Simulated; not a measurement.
# TiNi: what the fields show

```
CELL_PARAMETERS angstrom
2.73580 0.00000 0.00000
0.00000 2.73580 0.00000
0.00000 0.00000 3.58141
ATOMIC_POSITIONS crystal
Ti 0.50000 0.50000 0.50000
Ni 0.00000 0.00000 0.00000
```

Space group P4/mmm; a cell that goes back to a database of computed crystals (as listed there, or changed since), not necessarily the ambient phase; computed pressure about −10 GPa in this cell; spin-polarised.

Theory: DFT, LDA, PAW with the program's default frozen-core files, scalar-relativistic.

Core electrons are frozen (PAW), and the valence fields are smoothed inside the atomic spheres.

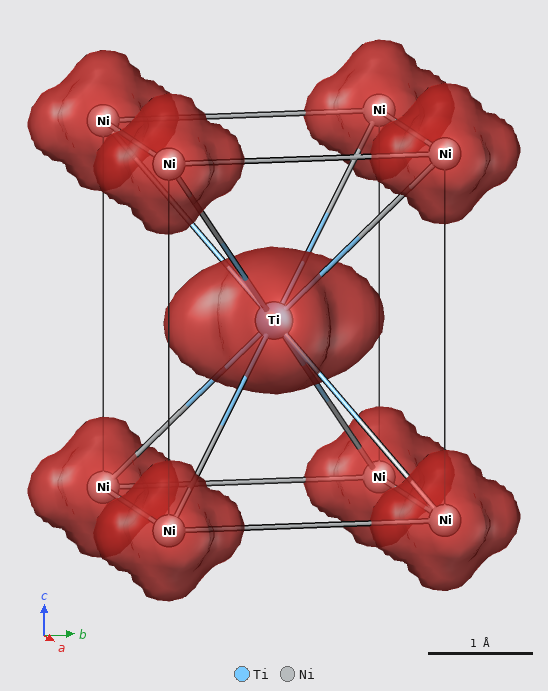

Figure 1. Isosurface of the spin density at +0.08 e/Å³ (red), seen slightly off an axis. Sticks mark near contacts.

> Where is the spin, and how is it ordered?

The largest spin moments sit on Ti: +0.6 μB; Ni: +0.4 μB in one cell of 2 atoms: parallel main moments (a ferromagnetic arrangement) in this solution. The cell of the calculation (2 atoms) carries 1.2 μB of net spin moment.

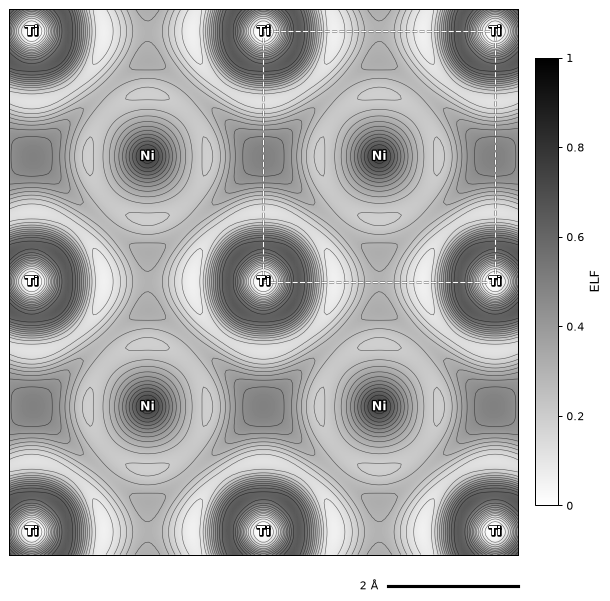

Figure 2. ELF on the (11̄0) plane of the conventional cell.

> Describe what can be read from this map.

Atoms in the plane: Ti and Ni.
Ti–Ni (2.64 Å): the ELF is about 0.25 at the midpoint; no shared electron pair shows on this line.
The features right at Ti and Ni lie inside the PAW spheres, where the map follows smoothed inner orbitals and isn't to be read closely.

> Does the calculation make it a metal, or give it a gap?

It is metallic or semimetallic at this level of theory: no gap opens.

The run behind this (2 atoms in its input) took 14 s of wall time on one thread of Arm Neoverse V1, with a peak memory of 0.4 GiB. Launch command: `dft run input.yaml --threads 1 --pin off --max-ram 3072MiB --backend cpu --events-out ev --progress --plain --runs-dir out`. The host was shared, and the program was a development build.
